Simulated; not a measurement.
A series of calculations on ZnAg

## 1. One mode

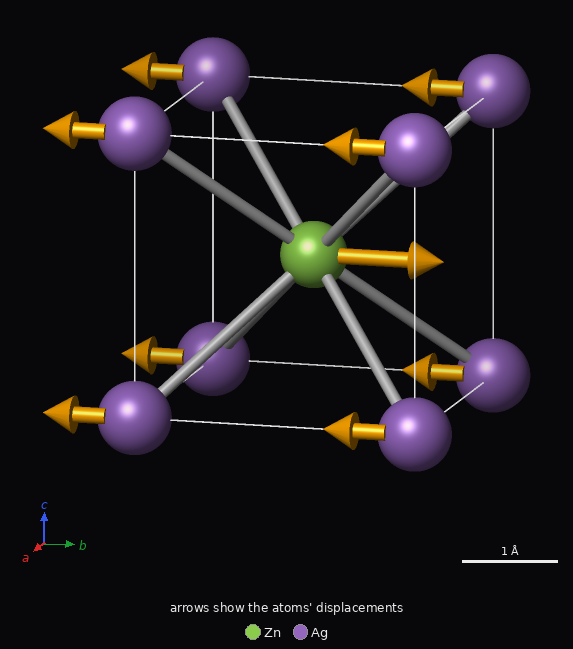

One vibrational mode of crystalline ZnAg relaxed at 2 GPa at the zone centre. Displacements are drawn as orange arrows; their common scale and sign are arbitrary. Style: ball-and-stick. Shown: the cell of the calculation, slightly off an axis.

Theory: DFT LDA, scalar-relativistic, plane waves, PAW.

The input:
```yaml
crystal:
  lattice:
    - [3.062115038, 0.0, 0.0]
    - [0.0, 3.062115038, 0.0]
    - [0.0, 0.0, 3.062115038]
  atoms:
    - { symbol: Zn, position: [0.5, 0.5, 0.5] }
    - { symbol: Ag, position: [0.0, 0.0, 0.0] }
basis:
  ecutwfc: 420
kpoints:
  mp_grid: { grid: [14, 14, 14] }
hamiltonian:
  xc: lda
scf:
  occupations: { method: fermi_dirac, width: 0.15 }
output:
  eigenvalues: true
phonons:
  method: dfpt
  eigenvectors: true
```

Run as
```bash
dft run input.yaml --threads 1 --pin off --max-ram 3072MiB --backend cpu --events-out ev --progress --plain --runs-dir out
```

The frequencies depend somewhat on the k-mesh and the smearing.

> Give the symmetry, activity and frequency of this mode.

This is the T₁u mode (triply degenerate; one member of the set is drawn) at 175 cm⁻¹, the only optical level, infrared-active by symmetry. The Zn sublattice moves against the Ag sublattice, along b; the kinetic energy is shared as Zn 62 %, Ag 38 %. In this calculation the crystal has no gap, so free carriers would screen its infrared response.

## 2. One mode

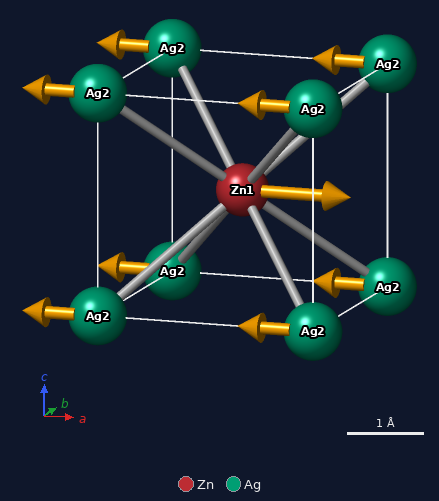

One vibrational mode of crystalline ZnAg relaxed at 6 GPa at the zone centre. Displacements are drawn as orange arrows; their common scale and sign are arbitrary. Style: ball-and-stick. Shown: the cell of the calculation, slightly off an axis.

All numbers below come from DFT LDA, scalar-relativistic, plane waves, PAW. Set-up: plane-wave cutoff 420 eV; k-point mesh 14 × 14 × 14; occupations fermi dirac; smearing width 0.15 eV; target pressure 6 GPa; no spin polarisation.

The frequencies depend somewhat on the k-mesh and the smearing.

### What mode is this, and where does it lie in the spectrum?

This is the T₁u mode (triply degenerate; one member of the set is drawn) at 23.2 meV, the only optical level, infrared-active by symmetry. The Zn sublattice moves against the Ag sublattice, along a; the kinetic energy is shared as Zn 62 %, Ag 38 %. In this calculation the crystal has no gap, so free carriers would screen its infrared response.

## 3. Softest mode

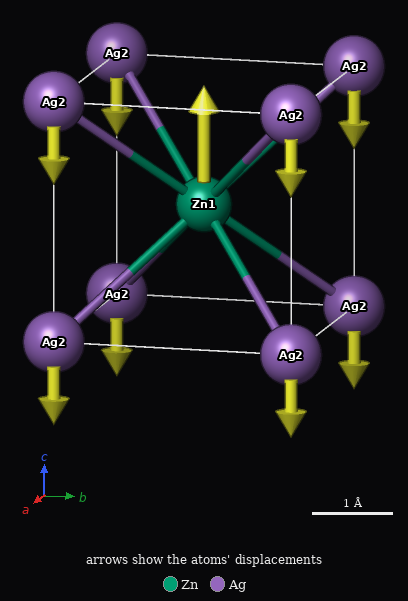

The lowest optical mode of solid ZnAg, space group Pm-3m (No. 221), at the zone centre. The yellow arrows give the relative displacements of the atoms. Style: ball-and-stick. Shown: the cell of the calculation, slightly off an axis.

Theory: DFT LDA, scalar-relativistic, plane waves, PAW. Set-up: plane-wave cutoff 420 eV; k-point mesh 14 × 14 × 14; occupations fermi dirac; smearing width 0.15 eV; no spin polarisation.

The frequencies depend somewhat on the k-mesh and the smearing.

> Is the structure stable against all modes at this point?

Yes: this softest mode has a real frequency, and so have all others here. That speaks for this wave vector alone: the rest of the zone isn't judged here. This is the T₁u mode (triply degenerate; one member of the set is drawn) at 169 cm⁻¹, the only optical level, infrared-active by symmetry. The Zn sublattice moves against the Ag sublattice, along c; the kinetic energy is shared as Zn 62 %, Ag 38 %. In this calculation the crystal has no gap, so free carriers would screen its infrared response.

## 4. Softest mode

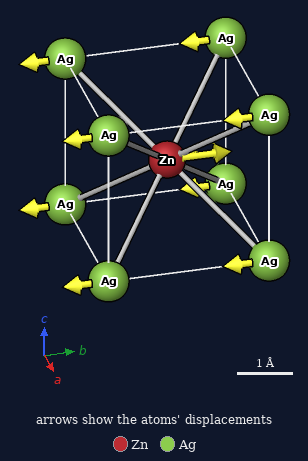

The lowest optical mode of a crystal of ZnAg at 0.98 times its rest volume, space group Pm-3m (No. 221), at the zone centre. The yellow arrows are the displacements of the atoms (eigenvector over the root of the mass), of arbitrary overall length and sign. The picture is a ball-and-stick view of the cell of the calculation, seen from a free direction.

Computed with an electronic-structure code, DFT LDA, scalar-relativistic, plane waves, PAW. (plane-wave cutoff 420 eV; k-point mesh 14 × 14 × 14; occupations fermi dirac; smearing width 0.15 eV; no spin polarisation)

The frequencies depend somewhat on the k-mesh and the smearing.

**Is this crystal at a minimum with respect to the drawn distortion?**

Yes: this softest mode has a real frequency, and so have all others here. That speaks for this wave vector alone: the rest of the zone isn't judged here. This is the T₁u mode (triply degenerate; one member of the set is drawn) at 22.0 meV, the only optical level, infrared-active by symmetry. The Zn sublattice moves against the Ag sublattice, along b; the kinetic energy is shared as Zn 62 %, Ag 38 %. In this calculation the crystal has no gap, so free carriers would screen its infrared response.

Run times: 4 timed runs behind this (LDA phonon) took 50 to 53 s of wall time each, on one thread of Arm Neoverse V1. The hosts were shared, so the times are rough. The program was a development build.
